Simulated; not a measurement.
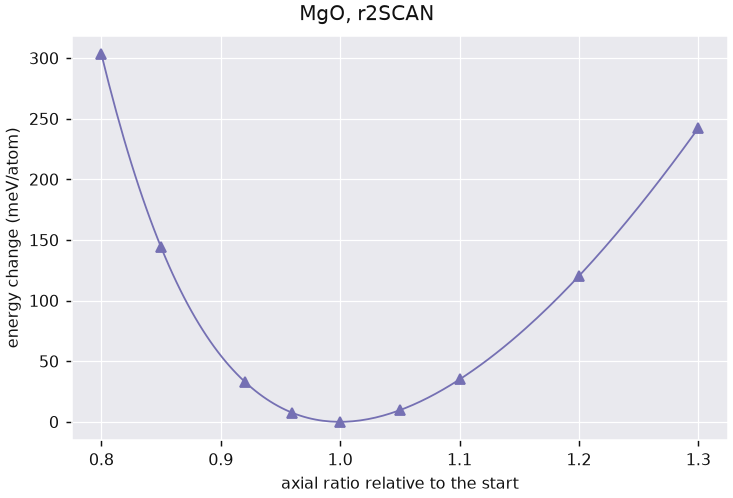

The figure shows the energy change against relative axial ratio for MgO, space group P6_3/mmc (No. 194).

Structure:
```xyz
4
Lattice="3.4841 0.0000 0.0000 -1.7421 3.0173 0.0000 0.0000 0.0000 4.1857" Properties=species:S:1:pos:R:3 pbc="T T T"
Mg    1.7421    1.0058    3.1393
Mg    0.0000    2.0115    1.0464
O     1.7421    1.0058    1.0464
O     0.0000    2.0115    3.1393
```

How it was computed, with an electronic-structure code: deformation of a crystal at fixed volume, lengths along the axis scaled against those across it, fractional coordinates fixed, by plane-wave density functional theory with PAW datasets, free energies less that of the undisturbed cell, pressure positive in compression; scalar-relativistic. Level: r2SCAN, no spin polarisation.

- wave cutoff: 500 eV
- k mesh: 12×12×6
- occupations: Gaussian
- smearing width: 0.05 eV
- k shift: (0, 0, 0) (mesh steps)
- start: relaxed
- path: axial
- axis direction: (0, 0, 1) (Cartesian unit vector)

From this curve and the settings, what does the calculation give for the pressure and gap on the k mesh at the same points?

The pressure goes from 18.3 GPa at relative axial ratio 0.80 to 15.5 GPa at 1.30, not monotonically, with a low of 0.0 GPa at 1.00. The gap on the k mesh stays open and runs from 3.929 eV at relative axial ratio 0.80 to 4.018 eV at 1.30, with its largest value, 4.164 eV, at 0.92.

| axial ratio relative to the start | pressure (GPa) | gap on the k mesh (eV) |
| --- | --- | --- |
| 0.80 | 18.3 | 3.929 |
| 0.85 | 9.6 | 4.126 |
| 0.92 | 2.6 | 4.164 |
| 0.96 | 0.8 | 4.130 |
| 1.00 | 0.0 | 4.093 |
| 1.05 | 0.4 | 4.050 |
| 1.10 | 1.9 | 4.016 |
| 1.20 | 7.5 | 3.989 |
| 1.30 | 15.5 | 4.018 |

Keep in mind: the atomic fractions, and in a volume scan the shape, are frozen while scaling, which makes layered, chain and framework solids too stiff.

Timing: 9 of the runs behind this (r2SCAN single point; inputs of 4 atoms) needed 7.1 to 9.9 s of wall time each (median 8 s), on one thread of Arm Neoverse V2. Launch command: `dft run input.yaml --threads 1 --pin off --max-ram 2560MiB --backend cpu --events-out ev --progress --plain --runs-dir out`. The hosts were shared with other jobs. The program was a development build.
